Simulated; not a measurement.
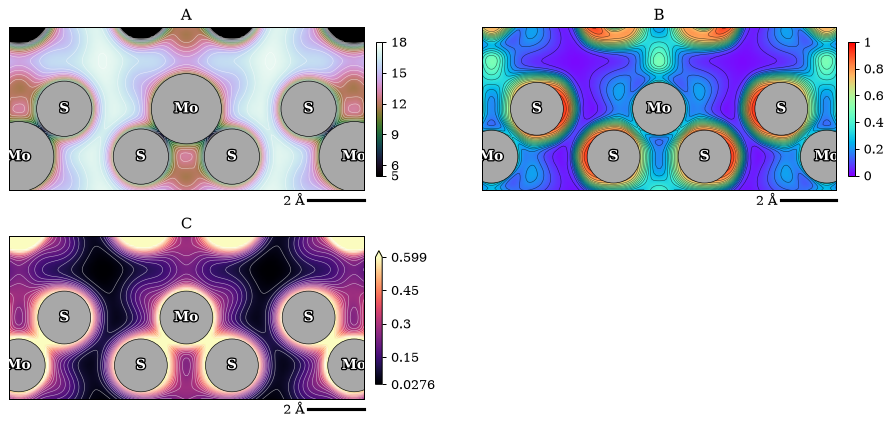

MoS2: 3 fields on the (110) plane of the conventional cell, with unlabelled colour scales. Grey discs cover the atomic cores.

Space group P6₃/mmc (the run itself found P-3m1); a cell that goes back to a database of computed crystals (as listed there, or changed since), not necessarily the ambient phase; not relaxed (largest force 0.8 eV/Å); computed without spin polarisation; PAW files of the earlier set (soft_1).

The calculation used an electronic-structure code, DFT LDA+D3(BJ), scalar-relativistic, plane waves, PAW.

Q: Which field does each panel show? The fields are: electron localisation function, electrostatic potential energy of an electron and valence pseudo-density.

A: Panel A: electrostatic potential energy of an electron (low next to the atoms, rising into the space between them). Panel B: electron localisation function. Panel C: valence pseudo-density. From the grid: Mo–S (2.38 Å): the density is about 0.63 e/Å³ at the midpoint; the ELF peaks at about 0.85 in the valence shell of S, 0.8 Å from its nucleus, and is about 0.45 at the midpoint.

Time and hardware: the LDA+D3(BJ) single point behind this (6 atoms in its input) took 8.8 s of wall time on 4 threads of Arm Neoverse N1, with a peak memory of 0.46 GiB. The host was shared, so the time is rough. The program was a development build.
